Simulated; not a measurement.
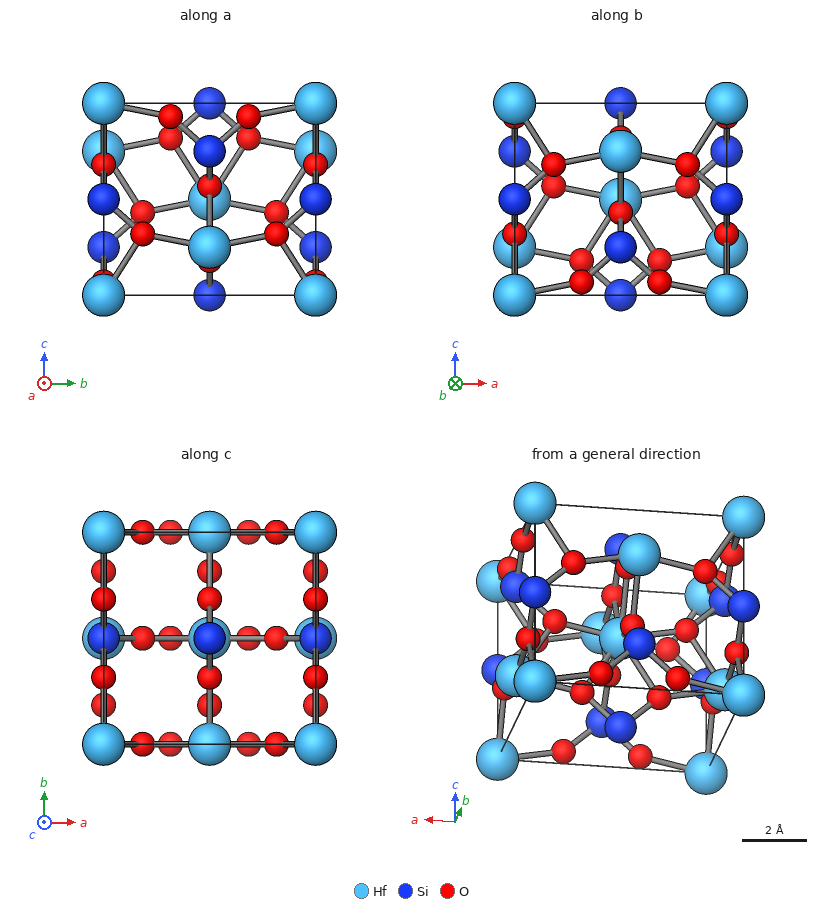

This ball-and-stick model is shown along the a axis, along the b axis, along the c axis and from a general direction. One conventional unit cell is outlined, and atoms on its boundary appear in each equivalent place.

The lattice constants are a = 6.64 Å, b = 6.64 Å, c = 6.01 Å, α = 90.00°, β = 90.00°, γ = 90.00°.

Bonding distances used: Hf–O up to 2.69 Å, O–Si up to 2.05 Å (cut-off distances).

Q: Find the formula by counting the atoms in the cell.

A: HfSiO$_{4}$. The cell holds 4 Hf, 4 Si, 16 O, counting shared atoms by their share.

Q: Lattice type?

A: Body-centred tetragonal.

Q: Give the coordination environment of Hf.

A: Each Hf has eight O at about 2.1 to 2.3 Å. Some metal-metal contacts may not be counted.

Q: In how many dimensions do the bonds extend?

A: The bonds build a three-dimensional framework.

The structure comes from a structure listed in the Materials Project. The atoms were relaxed in a fixed cell with DFT PBE, scalar-relativistic, plane waves, PAW.

Timing: the PBE relaxation behind this (36 atoms in its input) took 49 s of wall time on 8 threads of Arm Neoverse N1, with a peak memory of 2.7 GiB. The host was shared, so the time is rough. The program was a development build.
